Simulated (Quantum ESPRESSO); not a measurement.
# Relaxation of cell and atoms, with input and output: NiSi (part 2 of 2)

The same run, continued: NiSi (4 atoms in the cell); Kohn-Sham DFT of a periodic cell, PBE with D3(BJ), PseudoDojo 0.4.1 SR PBE standard, spin-polarised (Quantum ESPRESSO 7.5); cutoff 1333.36 eV, 5×4×3 k-mesh, fermi-dirac of 0.05 eV, collinear spins. The structure derives from a Materials Project entry.

Geometry of the input (Å; fractional positions):
```
2.9428  0.0000  0.0000
0.0000  3.2803  0.0000
0.0000  0.0000  4.6774
Ni 0.5000  0.5000  0.3425
Ni 0.0000  0.0000  0.6575
Si 0.5000  0.5000  0.8431
Si 0.0000  0.0000  0.1569
```

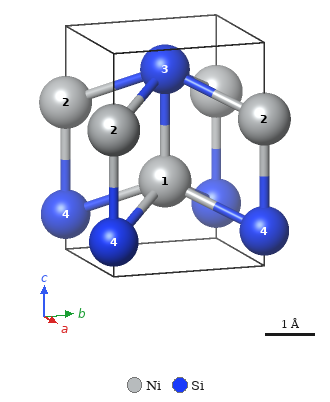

Figure 1. The structure (ball-and-stick view of the cell of the calculation, seen slightly off an axis; atoms are numbered from 1 in the order of the input).

## What the program printed, continued
```
     iteration # 13     ecut=    98.00 Ry     beta= 0.30
     Davidson diagonalization with overlap
     ethr =  1.53E-13,  avg # of iterations =  2.0

     Magnetic moment per site  (integrated on atomic sphere of radius R)
     atom   1 (R=0.327)  charge= 16.4879  magn= -0.0000
     atom   2 (R=0.327)  charge= 16.4879  magn= -0.0000
     atom   3 (R=0.327)  charge=  1.8119  magn= -0.0000
     atom   4 (R=0.327)  charge=  1.8119  magn= -0.0000

     End of self-consistent calculation

 ------ SPIN UP ------------

          k = 0.0000 0.0000 0.0000 (  5071 PWs)   bands (ev):

   -87.7205 -87.7108 -48.2387 -48.2109 -48.0613 -48.0600 -48.0261 -48.0249
     2.2721   8.1958   9.7751  12.0941  12.9697  12.9792  13.3755  13.5201
    13.7393  13.8010  13.8075  14.3139  14.3265  15.9767  15.9986  19.9913
    20.6551  22.4578  22.4754  24.3618  25.3745  25.3970  26.2260  26.4963
    29.3532  29.4589

          k = 0.0000 0.0000 0.2112 (  5058 PWs)   bands (ev):

   -87.7205 -87.7108 -48.2383 -48.2115 -48.0612 -48.0599 -48.0262 -48.0250
     2.8100   6.1449  10.7113  12.2721  12.8921  12.9033  13.4117  13.5010
    13.5079  13.5212  13.5756  14.2738  16.8192  17.2720  17.2910  19.5766
    20.2179  20.2393  20.5985  21.8723  25.6606  26.5130  27.7218  27.7380
    29.4316  29.6222

          k = 0.0000 0.2346 0.0000 (  5063 PWs)   bands (ev):

   -87.7189 -87.7120 -48.2354 -48.2161 -48.0586 -48.0546 -48.0341 -48.0298
     3.1887   8.5153  10.4725  10.6255  12.7450  12.8973  13.0561  13.0984
    13.3054  13.5884  13.9163  14.0820  14.3618  14.7782  17.5334  19.5219
    19.9257  21.0874  22.7088  25.6803  25.8113  26.4272  26.4306  26.7325
    26.8734  30.8908

          k = 0.0000 0.2346 0.2112 (  5044 PWs)   bands (ev):

   -87.7189 -87.7120 -48.2352 -48.2165 -48.0585 -48.0545 -48.0341 -48.0298
     3.6999   7.0173  10.0653  11.3720  12.1387  12.5825  13.0789  13.2302
    13.4983  13.8241  14.0807  14.1682  14.8622  16.0497  18.2341  18.4896
    20.7420  21.4419  22.5688  24.3521  24.5180  25.6293  25.8564  27.9755
    28.6739  29.5320

          k = 0.0000-0.4692 0.0000 (  5038 PWs)   bands (ev):

   -87.7153 -87.7153 -48.2267 -48.2267 -48.0490 -48.0490 -48.0419 -48.0419
     5.8017   5.8017  11.1359  11.1359  12.3109  12.3109  12.7111  12.7111
    13.6564  13.6564  13.8990  13.8990  14.4473  14.4473  17.8669  17.8669
    20.2503  20.2503  23.0931  23.0931  26.9030  26.9030  27.1117  27.1117
    29.4227  29.4227

          k = 0.0000-0.4692 0.2112 (  5046 PWs)   bands (ev):

   -87.7153 -87.7153 -48.2268 -48.2268 -48.0489 -48.0489 -48.0419 -48.0419
     6.2390   6.2390   9.6391   9.6391  12.4453  12.4453  12.5346  12.5346
    13.8444  13.8444  14.1437  14.1437  14.5786  14.5786  20.3357  20.3357
    20.4900  20.4900  22.7966  22.7966  24.9936  24.9936  25.6224  25.6224
    28.9016  28.9016

          k = 0.1878 0.0000 0.0000 (  5037 PWs)   bands (ev):

   -87.7195 -87.7116 -48.2365 -48.2143 -48.0584 -48.0577 -48.0303 -48.0293
     2.8620   8.4910  10.2343  11.1533  12.7857  12.9996  13.0861  13.2299
    13.2818  13.7014  14.0097  14.0410  14.3029  14.8982  17.0706  20.2043
    20.4797  21.0579  22.7123  24.4221  26.0399  26.4068  26.5371  26.6232
    27.0519  30.8910

          k = 0.1878 0.0000 0.2112 (  5058 PWs)   bands (ev):

   -87.7195 -87.7116 -48.2363 -48.2148 -48.0583 -48.0577 -48.0303 -48.0293
     3.3827   6.7140  10.5951  11.4523  12.2867  12.6464  13.1989  13.3458
    13.4737  13.7450  13.9962  14.1574  15.1984  16.5919  17.9146  18.4036
    20.4846  21.0080  22.5354  24.2019  25.1564  25.3879  25.9097  28.4255
    28.7634  29.2402

          k = 0.1878 0.2346 0.0000 (  5051 PWs)   bands (ev):

   -87.7181 -87.7126 -48.2334 -48.2176 -48.0656 -48.0454 -48.0445 -48.0265
     3.7601   8.7774  10.8740  10.8749  12.0229  12.4627  12.6445  13.0414
    13.2156  13.6449  13.8210  14.3623  14.6080  14.9653  15.9837  19.6852
    20.2625  20.3352  22.1094  22.4244  24.9888  26.0769  28.0604  28.4237
    29.5532  29.9264

          k = 0.1878 0.2346 0.2112 (  5047 PWs)   bands (ev):

   -87.7181 -87.7126 -48.2332 -48.2180 -48.0655 -48.0454 -48.0445 -48.0266
     4.2583   7.5252  10.4297  11.0943  11.8735  12.3678  12.6459  13.0196
    13.3117  13.7444  14.2151  14.2863  14.9478  15.8078  17.0905  18.1554
    19.2497  21.0626  23.4511  24.6031  25.0398  25.4065  26.3126  26.8897
    29.0797  30.2936

          k = 0.1878-0.4692 0.0000 (  5048 PWs)   bands (ev):

   -87.7152 -87.7152 -48.2256 -48.2256 -48.0607 -48.0607 -48.0335 -48.0335
     6.3016   6.3016  11.2803  11.2803  11.8934  11.8934  12.7811  12.7811
    13.5314  13.5314  14.3420  14.3420  14.5730  14.5730  17.4195  17.4195
    18.2082  18.2082  23.2630  23.2630  24.9210  24.9210  27.4063  27.4063
    31.5294  31.5294

          k = 0.1878-0.4692 0.2112 (  5042 PWs)   bands (ev):

   -87.7152 -87.7152 -48.2258 -48.2258 -48.0606 -48.0606 -48.0335 -48.0335
     6.7357   6.7357   9.9434   9.9434  12.2143  12.2143  12.5878  12.5878
    13.4297  13.4297  14.5244  14.5244  14.6107  14.6107  17.5872  17.5872
    20.2467  20.2467  21.9902  21.9902  26.4732  26.4732  26.9460  26.9460
    29.1995  29.1995

          k = 0.3757 0.0000 0.0000 (  5058 PWs)   bands (ev):

   -87.7168 -87.7138 -48.2306 -48.2223 -48.0526 -48.0486 -48.0421 -48.0377
     4.5818   7.1792  10.5417  11.2425  12.4047  12.5417  12.6975  12.8325
    13.5915  13.6699  13.7055  14.0351  14.4619  14.5403  18.1369  18.2440
    19.0596  21.4792  22.0790  24.3255  25.8478  26.9880  27.0188  27.8953
    28.4007  30.1293

          k = 0.3757 0.0000 0.2112 (  5048 PWs)   bands (ev):

   -87.7168 -87.7138 -48.2307 -48.2226 -48.0526 -48.0486 -48.0420 -48.0377
     5.0543   7.4921   8.6943  10.7453  12.0615  12.4726  12.6904  12.8166
    13.6676  14.0315  14.0661  14.1910  14.5153  14.8282  19.4111  19.4504
    21.3618  21.6950  21.7976  23.5900  23.9265  24.7581  26.6100  26.7021
    28.2889  29.5112

          k = 0.3757 0.2346 0.0000 (  5034 PWs)   bands (ev):

   -87.7162 -87.7141 -48.2282 -48.2221 -48.0670 -48.0586 -48.0357 -48.0287
     5.4155   7.8306  10.6251  11.5041  11.9003  11.9979  12.6911  12.8309
    13.3422  13.4221  14.0656  14.4731  14.7274  14.8442  16.4597  17.8007
    18.5783  18.7717  21.5108  22.3854  24.1163  25.2508  27.8232  29.8544
    31.2038  31.4695

          k = 0.3757 0.2346 0.2112 (  5048 PWs)   bands (ev):

   -87.7162 -87.7141 -48.2283 -48.2224 -48.0669 -48.0585 -48.0357 -48.0288
     5.8780   8.1214   9.4312  10.7092  11.7390  12.3422  12.5375  12.6785
    13.2732  13.4405  14.4189  14.4602  14.7100  15.0239  16.5846  17.9065
    18.7504  20.3053  21.4687  23.0268  25.6971  26.3220  27.1394  28.6113
    29.3826  29.8473

          k = 0.3757-0.4692 0.0000 (  5044 PWs)   bands (ev):

   -87.7150 -87.7150 -48.2239 -48.2239 -48.0714 -48.0714 -48.0281 -48.0281
     7.6267   7.6267  10.0934  10.0934  12.5031  12.5031  12.7121  12.7121
    13.0885  13.0885  14.4758  14.4758  14.5718  14.5718  17.2357  17.2357
    18.5917  18.5917  20.3147  20.3147  21.4131  21.4131  33.0750  33.0750
    34.2179  34.2179

          k = 0.3757-0.4692 0.2112 (  5038 PWs)   bands (ev):

   -87.7150 -87.7150 -48.2240 -48.2240 -48.0713 -48.0713 -48.0282 -48.0282
     8.0767   8.0767   9.9061   9.9061  11.8191  11.8191  12.5650  12.5650
    13.2238  13.2238  14.5124  14.5124  14.5893  14.5893  16.3576  16.3576
    17.9301  17.9301  22.4451  22.4451  24.7204  24.7204  28.6794  28.6794
    30.6303  30.6303

 ------ SPIN DOWN ----------

          k = 0.0000 0.0000 0.0000 (  5071 PWs)   bands (ev):

   -87.7205 -87.7108 -48.2387 -48.2109 -48.0613 -48.0600 -48.0261 -48.0249
     2.2721   8.1958   9.7751  12.0941  12.9697  12.9792  13.3755  13.5201
    13.7393  13.8010  13.8075  14.3139  14.3265  15.9767  15.9986  19.9913
    20.6551  22.4578  22.4754  24.3618  25.3745  25.3970  26.2260  26.4963
    29.3532  29.4589

          k = 0.0000 0.0000 0.2112 (  5058 PWs)   bands (ev):

   -87.7205 -87.7108 -48.2383 -48.2115 -48.0612 -48.0599 -48.0262 -48.0250
     2.8100   6.1449  10.7113  12.2721  12.8921  12.9033  13.4117  13.5010
    13.5079  13.5212  13.5756  14.2738  16.8192  17.2720  17.2910  19.5766
    20.2179  20.2393  20.5985  21.8723  25.6606  26.5130  27.7218  27.7380
    29.4316  29.6222

          k = 0.0000 0.2346 0.0000 (  5063 PWs)   bands (ev):

   -87.7189 -87.7120 -48.2354 -48.2161 -48.0586 -48.0546 -48.0341 -48.0298
     3.1887   8.5153  10.4725  10.6255  12.7450  12.8973  13.0561  13.0984
    13.3054  13.5884  13.9163  14.0820  14.3618  14.7782  17.5334  19.5219
    19.9257  21.0874  22.7088  25.6803  25.8113  26.4272  26.4306  26.7325
    26.8734  30.8908

          k = 0.0000 0.2346 0.2112 (  5044 PWs)   bands (ev):

   -87.7189 -87.7120 -48.2352 -48.2165 -48.0585 -48.0545 -48.0341 -48.0298
     3.6999   7.0173  10.0653  11.3720  12.1387  12.5825  13.0789  13.2302
    13.4983  13.8241  14.0807  14.1682  14.8622  16.0497  18.2341  18.4896
    20.7420  21.4419  22.5688  24.3521  24.5180  25.6293  25.8564  27.9755
    28.6739  29.5320

          k = 0.0000-0.4692 0.0000 (  5038 PWs)   bands (ev):

   -87.7153 -87.7153 -48.2267 -48.2267 -48.0490 -48.0490 -48.0419 -48.0419
     5.8017   5.8017  11.1359  11.1359  12.3109  12.3109  12.7111  12.7111
    13.6564  13.6564  13.8990  13.8990  14.4473  14.4473  17.8669  17.8669
    20.2503  20.2503  23.0931  23.0931  26.9030  26.9030  27.1117  27.1117
    29.4227  29.4227

          k = 0.0000-0.4692 0.2112 (  5046 PWs)   bands (ev):

   -87.7153 -87.7153 -48.2268 -48.2268 -48.0489 -48.0489 -48.0419 -48.0419
     6.2390   6.2390   9.6391   9.6391  12.4453  12.4453  12.5346  12.5346
    13.8444  13.8444  14.1437  14.1437  14.5786  14.5786  20.3357  20.3357
    20.4900  20.4900  22.7966  22.7966  24.9936  24.9936  25.6224  25.6224
    28.9016  28.9016

          k = 0.1878 0.0000 0.0000 (  5037 PWs)   bands (ev):

   -87.7195 -87.7116 -48.2365 -48.2143 -48.0584 -48.0577 -48.0303 -48.0293
     2.8620   8.4910  10.2343  11.1533  12.7857  12.9996  13.0861  13.2299
    13.2818  13.7014  14.0097  14.0410  14.3029  14.8982  17.0706  20.2043
    20.4797  21.0579  22.7123  24.4221  26.0399  26.4068  26.5371  26.6232
    27.0519  30.8910

          k = 0.1878 0.0000 0.2112 (  5058 PWs)   bands (ev):

   -87.7195 -87.7116 -48.2363 -48.2148 -48.0583 -48.0577 -48.0303 -48.0293
     3.3827   6.7140  10.5951  11.4523  12.2867  12.6464  13.1989  13.3458
    13.4737  13.7450  13.9962  14.1574  15.1984  16.5919  17.9146  18.4036
    20.4846  21.0080  22.5354  24.2019  25.1564  25.3879  25.9097  28.4255
    28.7634  29.2402

          k = 0.1878 0.2346 0.0000 (  5051 PWs)   bands (ev):

   -87.7181 -87.7126 -48.2334 -48.2176 -48.0656 -48.0454 -48.0445 -48.0265
     3.7601   8.7774  10.8740  10.8749  12.0229  12.4627  12.6445  13.0414
    13.2156  13.6449  13.8210  14.3623  14.6080  14.9653  15.9837  19.6852
    20.2625  20.3352  22.1094  22.4244  24.9888  26.0769  28.0604  28.4237
    29.5532  29.9264

          k = 0.1878 0.2346 0.2112 (  5047 PWs)   bands (ev):

   -87.7181 -87.7126 -48.2332 -48.2180 -48.0655 -48.0454 -48.0445 -48.0266
     4.2583   7.5252  10.4297  11.0943  11.8735  12.3678  12.6459  13.0196
    13.3117  13.7444  14.2151  14.2863  14.9478  15.8078  17.0905  18.1554
    19.2497  21.0626  23.4511  24.6031  25.0398  25.4065  26.3126  26.8897
    29.0797  30.2936

          k = 0.1878-0.4692 0.0000 (  5048 PWs)   bands (ev):

   -87.7152 -87.7152 -48.2256 -48.2256 -48.0607 -48.0607 -48.0335 -48.0335
     6.3016   6.3016  11.2803  11.2803  11.8934  11.8934  12.7811  12.7811
    13.5314  13.5314  14.3420  14.3420  14.5730  14.5730  17.4195  17.4195
    18.2082  18.2082  23.2630  23.2630  24.9210  24.9210  27.4063  27.4063
    31.5294  31.5294

          k = 0.1878-0.4692 0.2112 (  5042 PWs)   bands (ev):

   -87.7152 -87.7152 -48.2258 -48.2258 -48.0606 -48.0606 -48.0335 -48.0335
     6.7357   6.7357   9.9434   9.9434  12.2143  12.2143  12.5878  12.5878
    13.4297  13.4297  14.5244  14.5244  14.6107  14.6107  17.5872  17.5872
    20.2467  20.2467  21.9902  21.9902  26.4732  26.4732  26.9460  26.9460
    29.1995  29.1995

          k = 0.3757 0.0000 0.0000 (  5058 PWs)   bands (ev):

   -87.7168 -87.7138 -48.2306 -48.2223 -48.0526 -48.0486 -48.0421 -48.0377
     4.5818   7.1792  10.5417  11.2425  12.4047  12.5417  12.6975  12.8325
    13.5915  13.6699  13.7055  14.0351  14.4619  14.5403  18.1369  18.2440
    19.0596  21.4792  22.0790  24.3255  25.8478  26.9880  27.0188  27.8953
    28.4007  30.1293

          k = 0.3757 0.0000 0.2112 (  5048 PWs)   bands (ev):

   -87.7168 -87.7138 -48.2307 -48.2226 -48.0526 -48.0486 -48.0420 -48.0377
     5.0543   7.4921   8.6943  10.7453  12.0615  12.4726  12.6904  12.8166
    13.6676  14.0315  14.0661  14.1910  14.5153  14.8282  19.4111  19.4504
    21.3618  21.6950  21.7976  23.5900  23.9265  24.7581  26.6100  26.7021
    28.2889  29.5112

          k = 0.3757 0.2346 0.0000 (  5034 PWs)   bands (ev):

   -87.7162 -87.7141 -48.2282 -48.2221 -48.0670 -48.0586 -48.0357 -48.0287
     5.4155   7.8306  10.6251  11.5041  11.9003  11.9979  12.6911  12.8309
    13.3422  13.4221  14.0656  14.4731  14.7274  14.8442  16.4597  17.8007
    18.5783  18.7717  21.5108  22.3854  24.1163  25.2508  27.8232  29.8544
    31.2038  31.4695

          k = 0.3757 0.2346 0.2112 (  5048 PWs)   bands (ev):

   -87.7162 -87.7141 -48.2283 -48.2224 -48.0669 -48.0585 -48.0357 -48.0288
     5.8780   8.1214   9.4312  10.7092  11.7390  12.3422  12.5375  12.6785
    13.2732  13.4405  14.4189  14.4602  14.7100  15.0239  16.5846  17.9065
    18.7504  20.3053  21.4687  23.0268  25.6971  26.3220  27.1394  28.6113
    29.3826  29.8473

          k = 0.3757-0.4692 0.0000 (  5044 PWs)   bands (ev):

   -87.7150 -87.7150 -48.2239 -48.2239 -48.0714 -48.0714 -48.0281 -48.0281
     7.6267   7.6267  10.0934  10.0934  12.5031  12.5031  12.7121  12.7121
    13.0885  13.0885  14.4758  14.4758  14.5718  14.5718  17.2357  17.2357
    18.5917  18.5917  20.3147  20.3147  21.4131  21.4131  33.0750  33.0750
    34.2179  34.2179

          k = 0.3757-0.4692 0.2112 (  5038 PWs)   bands (ev):

   -87.7150 -87.7150 -48.2240 -48.2240 -48.0713 -48.0713 -48.0282 -48.0282
     8.0767   8.0767   9.9061   9.9061  11.8191  11.8191  12.5650  12.5650
    13.2238  13.2238  14.5124  14.5124  14.5893  14.5893  16.3576  16.3576
    17.9301  17.9301  22.4451  22.4451  24.7204  24.7204  28.6794  28.6794
    30.6303  30.6303

     the Fermi energy is    16.3242 ev

!    total energy              =    -688.35119844 Ry
     estimated scf accuracy    <          1.4E-12 Ry
     smearing contrib. (-TS)   =      -0.00080979 Ry
     internal energy E=F+TS    =    -688.35038865 Ry

     The total energy is F=E-TS. E is the sum of the following terms:
     one-electron contribution =    -462.76042854 Ry
     hartree contribution      =     257.62122594 Ry
     xc contribution           =     -92.31896538 Ry
     ewald contribution        =    -390.76136210 Ry
     DFT-D3 Dispersion         =      -0.13085857 Ry

     total magnetization       =    -0.00 Bohr mag/cell
     absolute magnetization    =     0.00 Bohr mag/cell

     convergence has been achieved in  13 iterations

     Forces acting on atoms (cartesian axes, Ry/au):

     atom    1 type  1   force =     0.00000000    0.00000000    0.00000906
     atom    2 type  1   force =     0.00000000    0.00000000   -0.00000906
     atom    3 type  2   force =     0.00000000    0.00000000   -0.00007971
     atom    4 type  2   force =     0.00000000    0.00000000    0.00007971

     Total force =     0.000113     Total SCF correction =     0.000014
     SCF correction compared to forces is large: reduce conv_thr to get better values

     Computing stress (Cartesian axis) and pressure

          total   stress  (Ry/bohr**3)                   (kbar)     P=        2.08
   0.00003750   0.00000000   0.00000000            5.52        0.00        0.00
   0.00000000   0.00000169   0.00000000            0.00        0.25        0.00
   0.00000000   0.00000000   0.00000333            0.00        0.00        0.49

=------------------------------------------------------------------------------=
   JOB DONE.
=------------------------------------------------------------------------------=
```

## Results in brief

```json
{"quantity": "outcome", "value": "converged"}
{"quantity": "space group (tolerance 0.01 Å)", "value": "Pmmn (59) → P4/nmm (129)"}
{"quantity": "electrons treated", "value": "44"}
{"quantity": "free energy", "value": "−9365.4952 eV"}
{"quantity": "Fermi energy", "value": "16.324 eV"}
{"quantity": "gap on the k-point mesh", "value": "none (metallic)"}
{"quantity": "net moment of the cell", "value": "0.00 μB"}
{"quantity": "integrated absolute moment", "value": "0.00 μB"}
{"quantity": "pressure", "value": "0.21 GPa"}
{"quantity": "final volume", "value": "45.64 Å³"}
{"quantity": "largest force (length of the vector) at the end", "value": "0.002 eV/Å"}
{"quantity": "final cell", "value": "a = 3.133 Å, b = 3.136 Å, c = 4.645 Å, α = 90.00°, β = 90.00°, γ = 90.00°"}
{"quantity": "hardware", "value": "1 thread of Arm Neoverse V1, 24 GiB of memory available, shared host"}
{"quantity": "wall time", "value": "18 min"}
{"quantity": "peak memory", "value": "0.2 GiB"}
```

## Notes

Notes on the run: SCF correction compared to forces is large. Points of doubt noted for this run: coarse mesh.
